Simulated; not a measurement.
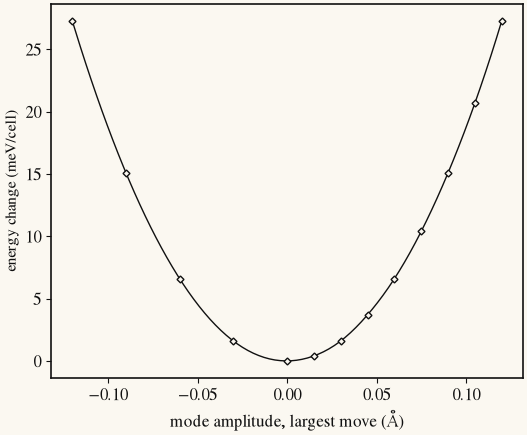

Plotted: energy change against mode amplitude for Ge, space group P6_3/mmc (No. 194).

The given structure:
```yaml
crystal:
  lattice:
    - [3.99565, 0.00000, 0.00000]
    - [-1.99782, 3.46033, 0.00000]
    - [0.00000, 0.00000, 6.60271]
  atoms:
    - { symbol: Ge, position: [0.66667, 0.33333, 0.06298] }
    - { symbol: Ge, position: [0.33333, 0.66667, 0.56298] }
    - { symbol: Ge, position: [0.66667, 0.33333, 0.43702] }
    - { symbol: Ge, position: [0.33333, 0.66667, 0.93702] }
```

Displacement pattern for amplitude 1 (x, y, z for each atom, in the order of the cell):
| atom | x | y | z |
| --- | --- | --- | --- |
| Ge1 | −0.71 | −0.71 | 0.00 |
| Ge2 | 0.71 | 0.71 | 0.00 |
| Ge3 | 0.71 | 0.71 | 0.00 |
| Ge4 | −0.71 | −0.71 | 0.00 |

How it was computed, with an electronic-structure code: a normal mode of the cell frozen into a crystal at growing amplitude, by plane-wave density functional theory with PAW datasets, free energies less that of the undisturbed cell, pressure positive in compression; scalar-relativistic. Level: r2SCAN, no spin polarisation.

- wave cutoff: 500 eV
- k mesh: 12×12×6
- occupations: Gaussian
- smearing width: 0.03 eV
- k shift: (0, 0, 0) (mesh steps)
- start: relaxed

The points at mode amplitude −0.09, −0.03, 0.06 and 0.12 follow from computed ones by symmetry.

From this curve and the settings, what does the calculation give for the force along the mode, pressure and gap on the k mesh at the same points?

The force along the mode falls from 0.4709 eV/Å at mode amplitude −0.120 Å to −0.4709 eV/Å at 0.120 Å, and changes sign near 0.000 Å. The pressure goes from −0.133 GPa at mode amplitude −0.120 Å to −0.133 GPa at 0.120 Å, not monotonically, with a high of −0.005 GPa at 0.000 Å. The gap on the k mesh stays open and runs from 0.279 eV at mode amplitude −0.120 Å to 0.279 eV at 0.120 Å, with its least value, 0.097 eV, at 0.000 Å.

| mode amplitude, largest move (Å) | force along the mode (eV/Å) | pressure (GPa) | gap on the k mesh (eV) |
| --- | --- | --- | --- |
| −0.120 | 0.4709 | −0.133 | 0.279 |
| −0.090 | 0.3439 | −0.078 | 0.223 |
| −0.060 | 0.2239 | −0.037 | 0.170 |
| −0.030 | 0.1092 | −0.012 | 0.122 |
| 0.000 | 0.0000 | −0.005 | 0.097 |
| 0.015 | −0.0537 | −0.007 | 0.105 |
| 0.030 | −0.1092 | −0.012 | 0.122 |
| 0.045 | −0.1657 | −0.022 | 0.145 |
| 0.060 | −0.2239 | −0.037 | 0.170 |
| 0.075 | −0.2830 | −0.055 | 0.196 |
| 0.090 | −0.3439 | −0.078 | 0.223 |
| 0.105 | −0.4064 | −0.104 | 0.251 |
| 0.120 | −0.4709 | −0.133 | 0.279 |

Cost: 9 of the runs behind this (r2SCAN single point; inputs of 4 atoms) took 33 to 52 s of wall time each (median 35 s), on 1 to 2 threads of Arm Neoverse V1 or Intel Xeon 6975P-C (Granite Rapids). Launch command of the longest: `dft run input.yaml --threads 2 --pin off --max-ram 5120MiB --backend cpu --events-out ev --progress --plain --runs-dir out`. The hosts were shared, so the times are rough. The program was a development build.
